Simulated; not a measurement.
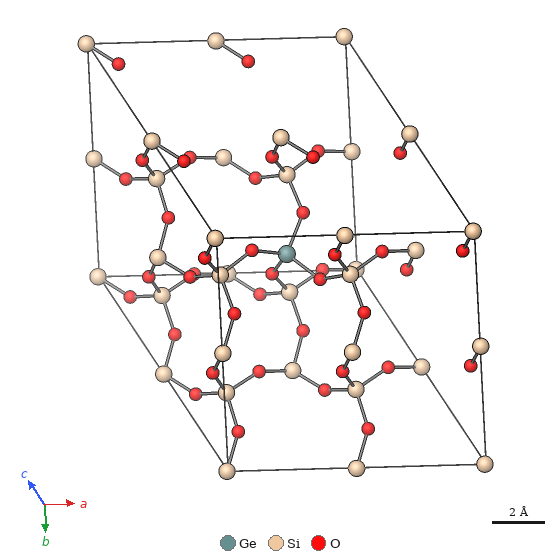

An orthographic ball-and-stick view of the structure, from a general direction. Atoms at the boundary of the supercell (the box) are drawn once for each face, edge or corner they touch. The host is SiO₂, in a cell of 48 sites, and the cell is neutral.

Q: What kind of defect was put in?

A: Germanium on a silicon site (a substitutional impurity). It is bonded to four O in a tetrahedral arrangement at about 1.8 Å.

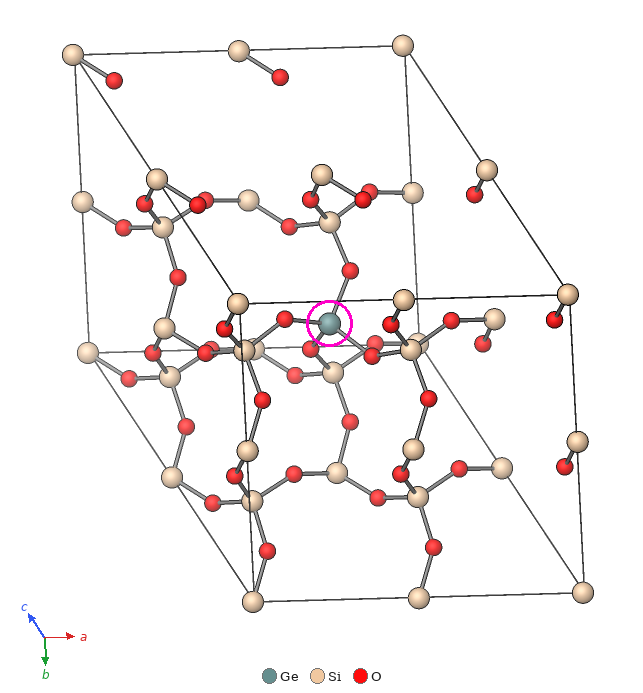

The same cell with a ring at the defect's site.

The atoms were relaxed in the host's cell with DFT PBE, scalar-relativistic, plane waves, PAW.

The PBE relaxation behind this (48 atoms in its input) took 75 s of wall time on 8 threads of Intel Xeon at 2.5 GHz (Skylake/Cascade Lake), with a peak memory of 2.8 GiB. The machine was shared with other jobs. The program was a development build.
